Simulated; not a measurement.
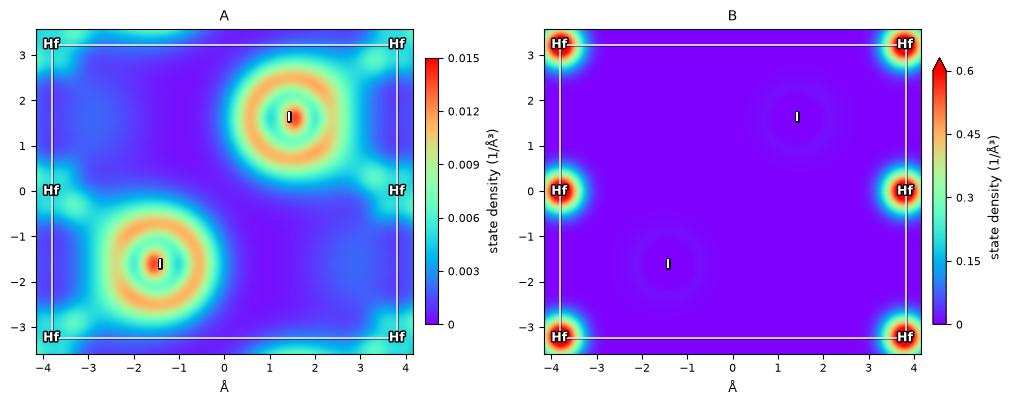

HfI₃: densities of the states in two energy windows, on the (100) plane of the conventional cell.

Space group P6_3/mcm. Spin-orbit coupling, left out here, splits and shifts the levels of such heavy elements, by tenths of an eV up to several eV. The cell comes from a database of computed structures, not from a measurement.

Theory: DFT r2SCAN, scalar-relativistic, plane waves, PAW.

In a PAW calculation such maps are meaningful between the atoms, not at the nuclei.

```xyz
8
Lattice="7.6280 0.0000 0.0000 -3.8140 6.6060 0.0000 0.0000 0.0000 6.4695" Properties=species:S:1:pos:R:3 pbc="T T T"
Hf    0.0000    0.0000    0.0000
Hf    0.0000    0.0000    3.2347
I     2.3910    0.0000    1.6174
I     5.2370    0.0000    4.8521
I    -1.1955    2.0707    1.6174
I     1.1955    2.0707    4.8521
I    -2.6185    4.5354    4.8521
I     2.6185    4.5354    1.6174
```

Q: Match the panels to the energy ranges (zero at the Fermi level): −15.5 to −14.2 eV and −5.8 to −2.8 eV.

A: Panel A: −5.8 to −2.8 eV, a separate group of bands, mainly I 5p (90 %) and Hf 5d (10 %).
Panel B: −15.5 to −14.2 eV, a separate group of bands (semicore or deep states), mainly Hf 4f (70 %) and I 5s (25 %).
The characters are Löwdin shares on a minimal set of atomic orbitals.

Time and hardware: of two timed runs behind this (inputs of 8 atoms), the shorter took 1.8 min of wall time and the longer 2.3 min, on 2 threads of Arm Neoverse N1. Launch command: `dft run input.yaml --threads 2 --pin off --max-ram 4096MiB --backend cpu --events-out ev --progress --plain --runs-dir out`. The hosts were shared, and the program was a development build.
